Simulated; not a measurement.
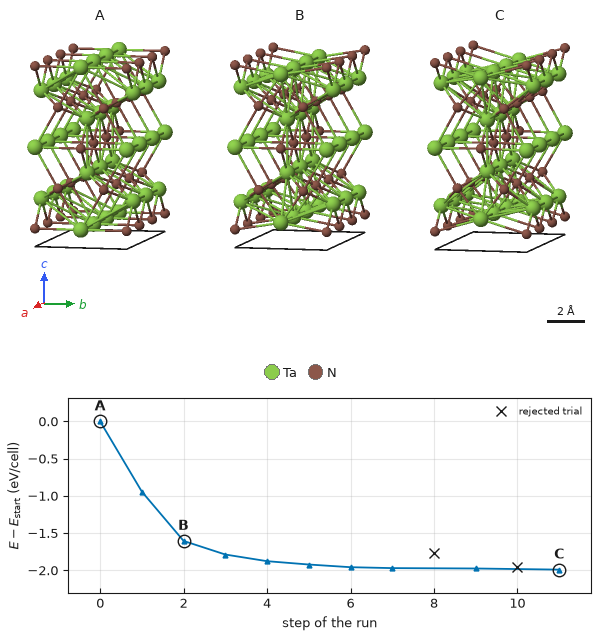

Frames of a relaxation of a slab of composition TaN (cut from the P6/mmm phase), marked on the history of the run. A ball-and-stick model of the 3 × 1 repeat of the cell, outlined in the plane, without the vacuum, seen slightly off an axis.

Case: (1 0 0) slab, atoms relaxed. The slab is the (1 0 0) face of TaN.

Level of theory: DFT PBEsol, scalar-relativistic, plane waves, PAW.

The input:
```yaml
crystal:
  lattice:
    - [2.903587385, 0.0, 0.0]
    - [0.0, 5.2050894086, 0.0]
    - [0.0, 0.0, 24.0154793137]
  atoms:
    - { symbol: Ta, position: [0.0, 0.5, 0.3122985763] }
    - { symbol: "N", position: [0.0, 0.0, 0.3122985763] }
    - { symbol: Ta, position: [0.5, 0.0, 0.3748657176] }
    - { symbol: "N", position: [0.0, 0.25, 0.4061492882] }
    - { symbol: "N", position: [0.0, 0.75, 0.4061492882] }
    - { symbol: Ta, position: [0.5, 0.5, 0.4374328588] }
    - { symbol: Ta, position: [0.0, 0.0, 0.5] }
    - { symbol: "N", position: [0.0, 0.5, 0.5] }
    - { symbol: Ta, position: [0.5, 0.5, 0.5625671412] }
    - { symbol: "N", position: [0.0, 0.75, 0.5938507118] }
    - { symbol: "N", position: [0.0, 0.25, 0.5938507118] }
    - { symbol: Ta, position: [0.5, 0.0, 0.6251342824] }
    - { symbol: Ta, position: [0.0, 0.5, 0.6877014237] }
    - { symbol: "N", position: [0.0, 0.0, 0.6877014237] }
basis:
  ecutwfc: 420
kpoints:
  mp_grid: { grid: [12, 7, 1] }
hamiltonian:
  xc: pbesol
scf:
  occupations: { method: gaussian, width: 0.1 }
output:
  forces: true
  eigenvalues: true
  write_density: true
  write_potential: true
  elf: true
  volumetric_format: npy
relax:
  adjacent_minimum: "off"
  f_tol: 0.02
  max_steps: 60
efield:
  axis: 3
  dipole_correction: true
  ramp_width: 0.04
```

Launched with:
```bash
dft run input.yaml --threads 1 --pin off --max-ram 2560MiB --backend cpu --events-out ev --progress --plain --runs-dir out
```

Q: Describe the path.

A: The run was cut off at its time limit before the relaxation converged, so the last structure is only a point on the way. After 9 accepted moves (11 points after the start) the energy has fallen by 1.989 eV per cell of the calculation. Largest force component: 2.1 eV/Å at the start, 0.26 eV/Å at the end. The line search rejected the trial steps at points 8, 10 of the run, counted from 0. Ta1 moves most relative to the layer's centre: 0.59 Å along the normal (+c). By element the largest moves are Ta 0.59 Å, N 0.17 Å. The cell doesn't change. Some distances before and after: N10–Ta13 2.603 → 2.143 Å, Ta1–Ta6 3.337 → 2.888 Å, Ta7–Ta12 3.337 → 3.739 Å, Ta3–Ta7 3.337 → 3.658 Å. Among the angles between lasting bonds that change: Ta1–N2–Ta1 180.0° → 147.6°, Ta1–N2–Ta3 90.0° → 79.4°, Ta7–N10–Ta12 90.0° → 99.9°. From step 0 to 2: Ta atoms move most (0.39 Å), energy −1.604 eV per cell of the calculation. From step 2 to 11: Ta atoms move most (0.22 Å), energy −0.385 eV per cell of the calculation.

The PBEsol relaxation behind this (14 atoms in its input) was stopped at its time limit after 46 min of wall time on one thread of Intel Xeon at 2.5 GHz (Skylake/Cascade Lake), with a peak memory of 0.87 GiB. The host was shared with other jobs. The program was a development build.
